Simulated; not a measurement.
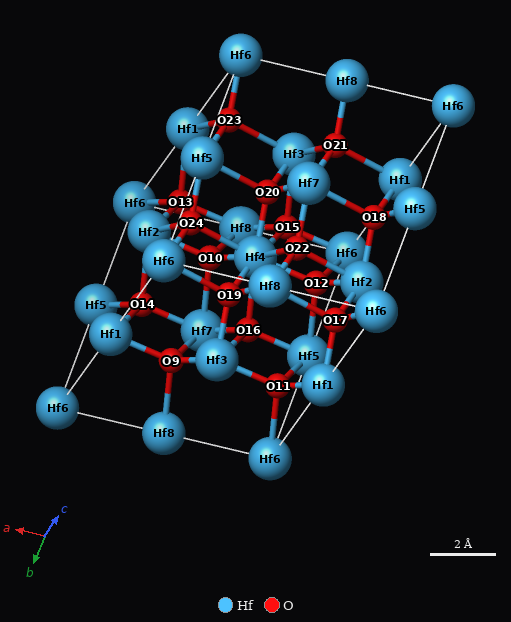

Figure 1. The structure (ball-and-stick view of the cell of the calculation, seen at an oblique angle; atoms are numbered from 1 in the order of the input).

# HfO₂: a changed input and its effect

System: HfO₂ (P4₂/nmc, 24 atoms in the cell).
Method of the first run: DFT PBE, scalar-relativistic, plane waves, PAW, no spin polarisation.

The structure derives from a Materials Project entry. Text and figures count atoms from 1; the logs count them from 0 in places.

Input, the first run:
```yaml
crystal:
  lattice:
    - [-7.2086096241, 0.0, 0.0]
    - [0.0, 7.2086096241, 0.0]
    - [3.604304812, -3.604304812, -5.2639671518]
  atoms:
    - { symbol: Hf, position: [0.0, 0.0, 0.5] }
    - { symbol: Hf, position: [0.0, 0.5, 0.5] }
    - { symbol: Hf, position: [0.5, 0.0, 0.5] }
    - { symbol: Hf, position: [0.5, 0.5, 0.5] }
    - { symbol: Hf, position: [1.0, 0.5, 1.0] }
    - { symbol: Hf, position: [1.0, 0.0, 1.0] }
    - { symbol: Hf, position: [0.5, 0.5, 1.0] }
    - { symbol: Hf, position: [0.5, 0.0, 1.0] }
    - { symbol: O, position: [0.653373942, 0.903373942, 0.306747884] }
    - { symbol: O, position: [0.653373942, 0.403373942, 0.306747884] }
    - { symbol: O, position: [0.153373942, 0.903373942, 0.306747884] }
    - { symbol: O, position: [0.153373942, 0.403373942, 0.306747884] }
    - { symbol: O, position: [0.846626058, 0.096626058, 0.193252116] }
    - { symbol: O, position: [0.846626058, 0.596626058, 0.193252116] }
    - { symbol: O, position: [0.346626058, 0.096626058, 0.193252116] }
    - { symbol: O, position: [0.346626058, 0.596626058, 0.193252116] }
    - { symbol: O, position: [0.096626058, 0.846626058, 0.693252116] }
    - { symbol: O, position: [0.096626058, 0.346626058, 0.693252116] }
    - { symbol: O, position: [0.596626058, 0.846626058, 0.693252116] }
    - { symbol: O, position: [0.596626058, 0.346626058, 0.693252116] }
    - { symbol: O, position: [0.403373942, 0.153373942, 0.806747884] }
    - { symbol: O, position: [0.403373942, 0.653373942, 0.806747884] }
    - { symbol: O, position: [0.903373942, 0.153373942, 0.806747884] }
    - { symbol: O, position: [0.903373942, 0.653373942, 0.806747884] }
basis:
  ecutwfc: 420
  xc_grid: 2
kpoints:
  mp_grid: { grid: [2, 2, 2], shift: [0.0, 0.0, 0.0] }
hamiltonian:
  xc: pbe
scf:
  occupations: { method: gaussian, width: 0.01 }
output:
  forces: true
  stress: true
  eigenvalues: true
```

Launched with:
```bash
dft run input.yaml --threads 4 --pin off --max-ram 10240MiB --backend cpu --events-out ev --progress --plain --runs-dir out
```

Hardware: 4 threads of Intel Xeon @ 2.50GHz (Skylake/Cascade Lake), 32 GiB of memory available, shared host.

Output, shortened to warnings, some set-up lines, iterations and results (the first run):
```
Basis set: ecut = 420 eV, 5297 PW (Γ), exchange–correlation on 100×100×100 points (8 copies of the dense FFT grid, shifted against one another)
Symmetry: 64 space group operations
k-points: 4 of 8
Initial density: superposition of atomic densities (neutral atoms: chi_scale 0, normalization atom), corrected by the library's trained network
[...]
SCF iter   1: F=—  HF=-134892.155063 eV  |F-HF|=—  |Δ(HF+E_count)|=         —  Δρ=3.03e-3  dr2=6.43e-3  ethr=1.77e-3  ⟨swp⟩=5.8  Hψ=2184  notcnv=0  defer=27
SCF iter   2: F=—  HF=-134892.159794 eV  |F-HF|=—  |Δ(HF+E_count)|=   4.73e-3  Δρ=1.62e-3  dr2=2.25e-3  ethr=2.11e-6  ⟨swp⟩=2.8  Hψ=1483  notcnv=0  defer=91
SCF iter   3: F=—  HF=-134892.161608 eV  |F-HF|=—  |Δ(HF+E_count)|=   1.81e-3  Δρ=4.01e-4  dr2=3.43e-4  ethr=7.39e-7  ⟨swp⟩=2.0  Hψ=1152  notcnv=0  defer=63
SCF iter   4: F=—  HF=-134892.161532 eV  |F-HF|=—  |Δ(HF+E_count)|=   7.58e-5  Δρ=1.37e-4  dr2=4.57e-5  ethr=1.13e-7  ⟨swp⟩=2.0  Hψ=1120  notcnv=0  defer=63
SCF iter   5: F=—  HF=-134892.160883 eV  |F-HF|=—  |Δ(HF+E_count)|=   6.49e-4  Δρ=6.21e-5  dr2=1.24e-5  ethr=1.50e-8  ⟨swp⟩=2.0  Hψ=1021  notcnv=0  defer=63
SCF iter   6: F=—  HF=-134892.160893 eV  |F-HF|=—  |Δ(HF+E_count)|=   1.02e-5  Δρ=2.54e-5  dr2=2.17e-6  ethr=4.07e-9  ⟨swp⟩=2.0  Hψ=1118  notcnv=0  defer=63
SCF iter   7: F=—  HF=-134892.160895 eV  |F-HF|=—  |Δ(HF+E_count)|=   1.41e-6  Δρ=1.40e-5  dr2=3.76e-7  ethr=7.15e-10  ⟨swp⟩=2.0  Hψ=1120  notcnv=0  defer=63
SCF iter   8: F=-134892.160895 eV  HF=-134892.160895 eV  |F-HF|=1.69e-9  |Δ(HF+E_count)|=   4.69e-7  Δρ=1.79e-6  dr2=6.77e-9  ethr=3.29e-11  ⟨swp⟩=9.2  Hψ=3131  notcnv=0
SCF 1 converged in 8 iterations: F = -134892.160895 eV  dr2 = 6.77e-9
SCF converged after 8 iterations
Free energy (F): -134892.160895 eV
Harris-Foulkes:  -134892.160895 eV  (|F-HF|=1.69e-9)
Internal energy: -134892.160895 eV  (E = F + TS)
E sigma→0 (E₀):  -134892.160895 eV
Fermi energy:    16.692243 eV
--- Per-component energies (eV) ---
  E_band       = 119.281362
  E_kinetic    = 6167.811593
  E_local      = -47380.064078  (includes V_loc(G=0)·N_el)
  E_nonlocal   = -9177.432793
  E_hartree    = 21654.341183
  E_xc         = -3580.242612
  E_vxc        = -3635.750563  (∫ρ·V_xc dr)
  E_paw        = -57943.509273  (= ΣΔE_a)
  E_vpaw       = 10836.011587  (= ΣTr[D̂ρ^β])
  E_aug_tail   = 0.040128  (compensation charges beyond the density's cutoff)
  E_ewald      = -44633.105044
  E_smearing   = -0.000000  (= −TS)
  E_closure    = 0.000000  (closes the sum)
  Σ components = -134892.160895   (vs F -134892.160895, Δ=0.00e0)
--- Forces (eV/Å), atoms counted from 1 ---
  atom   1  Hf     0.00000000     0.00000000    -0.00000000
  atom   2  Hf     0.00000000     0.00000000    -0.00000000
  atom   3  Hf     0.00000000     0.00000000    -0.00000000
  atom   4  Hf     0.00000000     0.00000000    -0.00000000
  atom   5  Hf    -0.00000000    -0.00000000     0.00000000
  atom   6  Hf    -0.00000000    -0.00000000     0.00000000
  atom   7  Hf    -0.00000000    -0.00000000     0.00000000
  atom   8  Hf    -0.00000000    -0.00000000     0.00000000
  atom   9  O      0.00000000    -0.00000000     0.00121901
  atom  10  O      0.00000000    -0.00000000     0.00121901
  atom  11  O      0.00000000    -0.00000000     0.00121901
  atom  12  O      0.00000000    -0.00000000     0.00121901
  atom  13  O     -0.00000000     0.00000000    -0.00121901
  atom  14  O     -0.00000000     0.00000000    -0.00121901
  atom  15  O     -0.00000000     0.00000000    -0.00121901
  atom  16  O     -0.00000000     0.00000000    -0.00121901
  atom  17  O     -0.00000000     0.00000000    -0.00121901
  atom  18  O     -0.00000000     0.00000000    -0.00121901
  atom  19  O     -0.00000000     0.00000000    -0.00121901
  atom  20  O     -0.00000000     0.00000000    -0.00121901
  atom  21  O      0.00000000    -0.00000000     0.00121901
  atom  22  O      0.00000000    -0.00000000     0.00121901
  atom  23  O      0.00000000    -0.00000000     0.00121901
  atom  24  O      0.00000000    -0.00000000     0.00121901
  max |Σ_I F_I| component: 4.34e-18 eV/Å
--- Stress (GPa, compression-positive) ---
        0.012681      -0.000000      -0.000000
       -0.000000       0.012681       0.000000
       -0.000000       0.000000      -0.001592
  P = ⅓ Tr σ = 0.0079 GPa (0.079 kbar)
```

The input of the second run differs as follows (lines with − go, lines with + come):
```diff
+  precision: f64
+  eigensolver: { kind: davidson }
+  mixing: { algorithm: anderson, beta: 0.2, ndim: 16 }
```

Predict how the results change.

Both reach the same energy, so the change doesn't alter the result. The SCF takes 10 iterations against 8. On the same kind of shared host the second run took about 2.3 times as long.

Output, shortened to warnings, some set-up lines, iterations and results (the second run):
```
Basis set: ecut = 420 eV, 5297 PW (Γ), exchange–correlation on 100×100×100 points (8 copies of the dense FFT grid, shifted against one another)
Symmetry: 64 space group operations
k-points: 4 of 8
Initial density: superposition of atomic densities (neutral atoms: chi_scale 0, normalization atom), corrected by the library's trained network
[...]
SCF iter   1: F=—  HF=-134892.150263 eV  |F-HF|=—  |Δ(HF+E_count)|=         —  Δρ=3.07e-3  dr2=6.75e-3  ethr=1.77e-3  ⟨swp⟩=6.2  Hψ=2823  notcnv=0
SCF iter   2: F=—  HF=-134892.157875 eV  |F-HF|=—  |Δ(HF+E_count)|=   7.61e-3  Δρ=2.47e-3  dr2=4.53e-3  ethr=2.22e-6  ⟨swp⟩=4.0  Hψ=2347  notcnv=0  κ⁻¹=1.0e0(r=1)
SCF iter   3: F=—  HF=-134892.161000 eV  |F-HF|=—  |Δ(HF+E_count)|=   3.12e-3  Δρ=3.33e-4  dr2=2.35e-4  ethr=7.56e-8  ⟨swp⟩=3.0  Hψ=3088  notcnv=0  κ⁻¹=3.7e-4(r=2)
SCF iter   4: F=—  HF=-134892.161084 eV  |F-HF|=—  |Δ(HF+E_count)|=   8.34e-5  Δρ=2.88e-4  dr2=1.29e-4  ethr=7.56e-8  ⟨swp⟩=3.0  Hψ=1517  notcnv=0  κ⁻¹=2.8e-4(r=3)
SCF iter   5: F=—  HF=-134892.161168 eV  |F-HF|=—  |Δ(HF+E_count)|=   8.42e-5  Δρ=1.54e-4  dr2=3.81e-5  ethr=4.24e-8  ⟨swp⟩=4.0  Hψ=1800  notcnv=0  κ⁻¹=2.2e-5(r=4)
SCF iter   6: F=—  HF=-134892.160891 eV  |F-HF|=—  |Δ(HF+E_count)|=   2.77e-4  Δρ=7.16e-5  dr2=7.19e-6  ethr=1.25e-8  ⟨swp⟩=4.0  Hψ=2118  notcnv=0  κ⁻¹=9.4e-7(r=5)
SCF iter   7: F=—  HF=-134892.160891 eV  |F-HF|=—  |Δ(HF+E_count)|=   3.08e-7  Δρ=5.51e-5  dr2=3.39e-6  ethr=2.36e-9  ⟨swp⟩=3.2  Hψ=1653  notcnv=0  κ⁻¹=7.7e-7(r=6)
SCF iter   8: F=—  HF=-134892.160895 eV  |F-HF|=—  |Δ(HF+E_count)|=   3.90e-6  Δρ=2.54e-5  dr2=1.33e-6  ethr=1.12e-9  ⟨swp⟩=4.0  Hψ=1881  notcnv=0  κ⁻¹=3.7e-7(r=7)
SCF iter   9: F=—  HF=-134892.160895 eV  |F-HF|=—  |Δ(HF+E_count)|=  4.66e-10  Δρ=2.39e-5  dr2=1.18e-6  ethr=4.38e-10  ⟨swp⟩=2.0  Hψ=1288  notcnv=0  κ⁻¹=1.3e-7(r=8)
SCF iter  10: F=-134892.160895 eV  HF=-134892.160895 eV  |F-HF|=8.79e-9  |Δ(HF+E_count)|=   2.92e-7  Δρ=7.28e-6  dr2=5.88e-8  ethr=3.89e-10  ⟨swp⟩=3.0  Hψ=1543  notcnv=0
SCF 1 converged in 10 iterations: F = -134892.160895 eV  dr2 = 5.88e-8
  Residual-converged pass: ⟨swp⟩=3.0  Hψ=1960  notcnv=0  max |occ|·‖R‖ = 6.6e-6 eV (tolerance 6.7e-6 eV)  dr2=4.52e-8  dr2_onsite=5.60e-8  max |Δocc| = 0.0e0
SCF converged after 10 iterations
Stability not checked: this state was not tested for a lower state beside it, because the mixer in use, unlike msr1, does not test its closes by its own steps (another_mixer; see scf.mixing.algorithm and scf.lower_state_search)
Free energy (F): -134892.160895 eV
Harris-Foulkes:  -134892.160895 eV  (|F-HF|=8.79e-9)
Internal energy: -134892.160895 eV  (E = F + TS)
E sigma→0 (E₀):  -134892.160895 eV
Fermi energy:    16.692251 eV
--- Per-component energies (eV) ---
  E_band       = 119.282636
  E_kinetic    = 6167.809818
  E_local      = -47380.061911  (includes V_loc(G=0)·N_el)
  E_nonlocal   = -9177.440026
  E_hartree    = 21654.336925
  E_xc         = -3580.241808
  E_vxc        = -3635.749487  (∫ρ·V_xc dr)
  E_paw        = -57943.498977  (= ΣΔE_a)
  E_vpaw       = 10836.011751  (= ΣTr[D̂ρ^β])
  E_aug_tail   = 0.040128  (compensation charges beyond the density's cutoff)
  E_ewald      = -44633.105044
  E_smearing   = -0.000000  (= −TS)
  E_closure    = -0.000000  (closes the sum)
  Σ components = -134892.160895   (vs F -134892.160895, Δ=0.00e0)
--- Forces (eV/Å), atoms counted from 1 ---
  atom   1  Hf     0.00000000     0.00000000    -0.00000000
  atom   2  Hf     0.00000000     0.00000000    -0.00000000
  atom   3  Hf     0.00000000     0.00000000    -0.00000000
  atom   4  Hf     0.00000000     0.00000000    -0.00000000
  atom   5  Hf    -0.00000000    -0.00000000     0.00000000
  atom   6  Hf    -0.00000000    -0.00000000     0.00000000
  atom   7  Hf    -0.00000000    -0.00000000     0.00000000
  atom   8  Hf    -0.00000000    -0.00000000     0.00000000
  atom   9  O      0.00000000    -0.00000000     0.00122182
  atom  10  O      0.00000000    -0.00000000     0.00122182
  atom  11  O      0.00000000    -0.00000000     0.00122182
  atom  12  O      0.00000000    -0.00000000     0.00122182
  atom  13  O     -0.00000000     0.00000000    -0.00122182
  atom  14  O     -0.00000000     0.00000000    -0.00122182
  atom  15  O     -0.00000000     0.00000000    -0.00122182
  atom  16  O     -0.00000000     0.00000000    -0.00122182
  atom  17  O     -0.00000000     0.00000000    -0.00122182
  atom  18  O     -0.00000000     0.00000000    -0.00122182
  atom  19  O     -0.00000000     0.00000000    -0.00122182
  atom  20  O     -0.00000000     0.00000000    -0.00122182
  atom  21  O      0.00000000    -0.00000000     0.00122182
  atom  22  O      0.00000000    -0.00000000     0.00122182
  atom  23  O      0.00000000    -0.00000000     0.00122182
  atom  24  O      0.00000000    -0.00000000     0.00122182
[...]
```

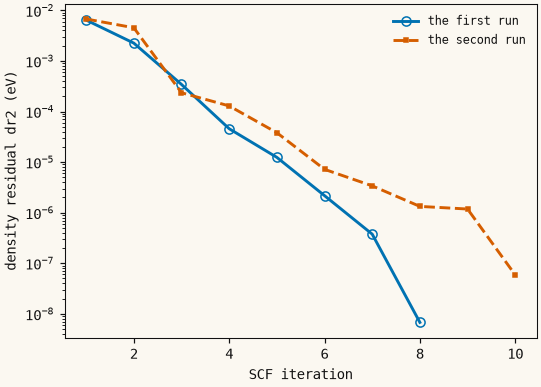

Figure 2. Convergence of the two runs: density residual dr2 against the SCF iteration. The first run takes 8 iterations in all, and the second run takes 10.

The two runs side by side:

```tsv
quantity	the first run	the second run
outcome	converged	converged
free energy per atom (eV)	−5620.5067	−5620.5067
gap on the mesh (eV)	4.67	4.67
pressure (GPa)	0.01	0.01
largest force (eV/Å)	0.001	0.001
SCF iterations	8	10
irreducible k-points	4	4
plane waves at Γ	5297	5297
wall time (shared host)	4.2 s	9.7 s
```

For both runs: Spin–orbit coupling is left out, which matters for Hf.
